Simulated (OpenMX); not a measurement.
**A series of single points on CoO**

System: CoO (2 atoms in the cell).
Method: Kohn-Sham DFT of a periodic cell, PBE, OpenMX 2013 PBE set, spin-polarised (OpenMX 3.8.5).

The 7 runs differ only in the geometry, by an even scaling of the cell at fixed fractional positions. The structure derives from an entry of the Crystallography Open Database.

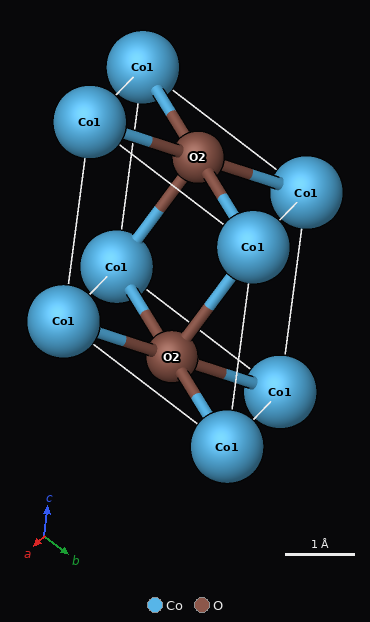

Figure 1. The structure of run 4 (ball-and-stick view of the cell of the calculation, seen slightly off an axis; atoms are numbered from 1 in the order of the input).

### Input of run 4
```
System.CurrrentDirectory             ./
System.Name                          CoO
DATA.PATH                            ./DFT_DATA13
level.of.stdout                      1
level.of.fileout                     0
Species.Number                       2
<Definition.of.Atomic.Species
  Co  Co6.0H-s3p2d1          Co_PBE13H
  O   O6.0-s2p2d1            O_PBE13
Definition.of.Atomic.Species>

Atoms.Number                         2
Atoms.SpeciesAndCoordinates.Unit     FRAC
<Atoms.SpeciesAndCoordinates
    1  Co    0.0000000000    0.0000000000    0.0000000000   9.500  7.500
    2  O     0.5000000000    0.5000000000    0.0000000000   3.000  3.000
Atoms.SpeciesAndCoordinates>

Atoms.UnitVectors.Unit               Ang
<Atoms.UnitVectors
    -1.5080000000    1.5080000000    2.1072475377
     1.5080000000   -1.5080000000    2.1072475377
     1.5080000000    1.5080000000   -2.1072475377
Atoms.UnitVectors>

scf.XcType                           GGA-PBE
scf.SpinPolarization                 on
scf.ElectronicTemperature            580.226
scf.energycutoff                     350.0
scf.maxIter                          160
scf.EigenvalueSolver                 band
scf.Kgrid                            13 13 13
scf.Mixing.Type                      rmm-diisk
scf.Init.Mixing.Weight               0.01
scf.Min.Mixing.Weight                0.001
scf.Max.Mixing.Weight                0.2
scf.Mixing.History                   40
scf.Mixing.StartPulay                15
scf.criterion                        1.0e-8
scf.stress.tensor                    on
MD.Type                              nomd
```

Command:
```bash
openmx CoO.dat -nt 1 > CoO.std
```

Run 3 has the same physical settings and fractional positions; its lattice vectors (Å) are:
```
  -1.497879    1.497879    2.093105
   1.497879   -1.497879    2.093105
   1.497879    1.497879   -2.093105
```

### Results, with one run withheld

| run | volume per atom (Å³) | free energy per atom, from the lowest run given (meV) |
| --- | --- | --- |
| 1 | 9.009 | 14.89 |
| 2 | 9.201 | 4.84 |
| 3 | 9.392 | ? |
| 4 | 9.584 | 0.00 |
| 5 | 9.776 | 4.44 |
| 6 | 9.967 | 12.68 |
| 7 | 10.159 | 24.62 |

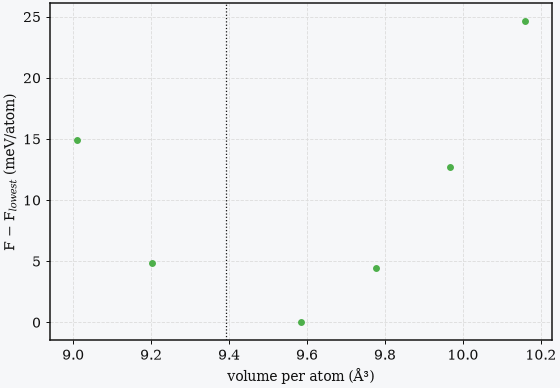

Figure 2. Free energy per atom of the runs given; the dotted line marks run 3.

Fit the runs given and predict run 3.

A cubic polynomial in V^(−2/3) (the Birch–Murnaghan form), fitted to the 6 runs given, misses them by at most 0.04 meV per atom. With x = V^(−2/3) − 0.22136 Å⁻², it reads F = 0.26588 − 898.21 x + 2.536e+05 x² − 1.6151e+05 x³ (meV per atom). At run 3 it gives 0.05 meV per atom, and the run itself gives −0.04. The fit has its minimum at 9.487 Å³ per atom, where V d²F/dV² gives 189 GPa. Cell shape and fractional positions are held, so this is the stiffness under even scaling; the relaxed bulk modulus wasn't computed.

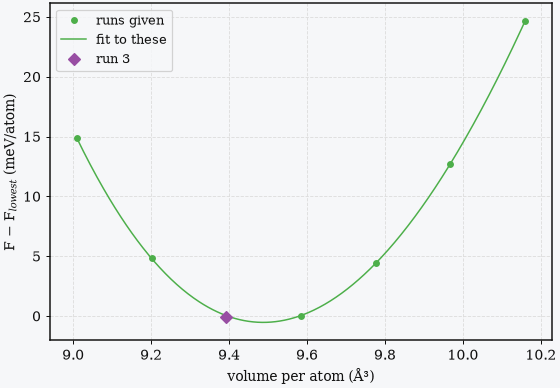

Figure 3. The fit and the withheld run.

### Some lines of the output (run 3)
```
[...]
  Cell_Volume =    126.765423731434 (Bohr^3)
        Total energy (Hartree) at MD = 1
   kloop=0
   kloop=1
   kloop=1098
```

Notes: With a small basis of atomic orbitals these values can differ much from converged plane-wave results.

Timing: 7 timed runs behind this (PBE single point; inputs of 2 atoms) took 3.4 to 4 min of wall time each (median 3.8 min), on one thread of Arm Neoverse V1. The hosts were shared with other jobs.
